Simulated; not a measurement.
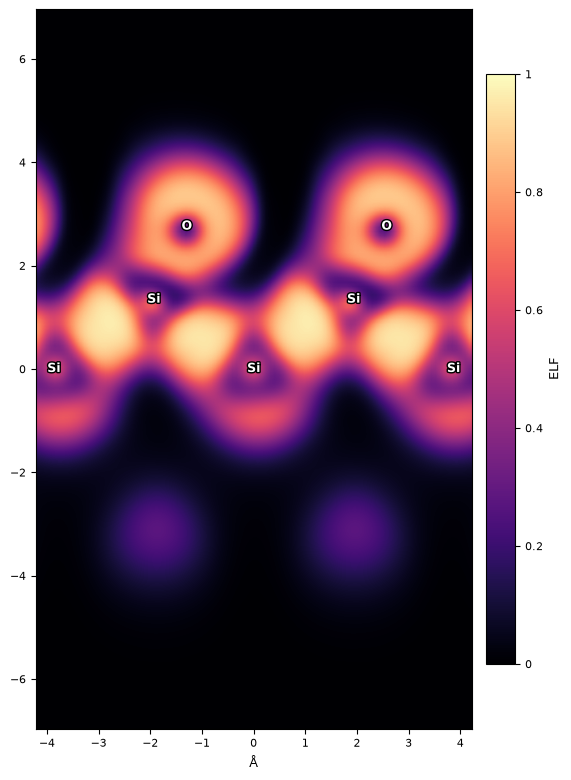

*Si4O (slab). Electron localisation function on the (100) plane of the calculation cell, a cut from vacuum to vacuum.*

Relaxed with some atoms or directions held in place (force components of up to 0.6 eV/Å remain); PAW files of the earlier set (soft_1); spin-polarised.

These are results of an electronic-structure code, DFT PBE, scalar-relativistic, plane waves, PAW, not measurements.

Core electrons are frozen (PAW), and the valence fields are smoothed inside the atomic spheres.

```
CELL_PARAMETERS angstrom
3.86754 0.00000 0.00000
0.00000 3.86754 0.00000
0.00000 0.00000 19.61151
ATOMIC_POSITIONS crystal
Si 0.00000 0.50000 0.20396
Si 0.00000 0.00000 0.27369
Si 0.50000 0.00000 0.34523
Si 0.50000 0.50000 0.41361
O 0.50000 0.66667 0.48545
```

### What do the fields say about this system?

- The section cuts through Si and O sites.
- Si–O (1.55 Å): the ELF peaks at about 0.80 between the atoms.
- Si–Si (2.35 Å): the ELF peaks at about 0.95 between the atoms.
- The ELF also peaks beside O, away from the bonds: lone-pair regions.

### Does the calculation give a band gap?

It is gapless in this calculation (a metal or semimetal).

Run time: the PBE relaxation behind this (5 atoms in its input) took 4.5 min of wall time on one thread of AMD EPYC 7571, with a peak memory of 0.56 GiB. Command: `dft run input.yaml --threads 1 --pin off --max-ram 3072MiB --backend cpu --events-out ev --progress --plain --runs-dir out`. The host was shared with other jobs. The program was a development build.
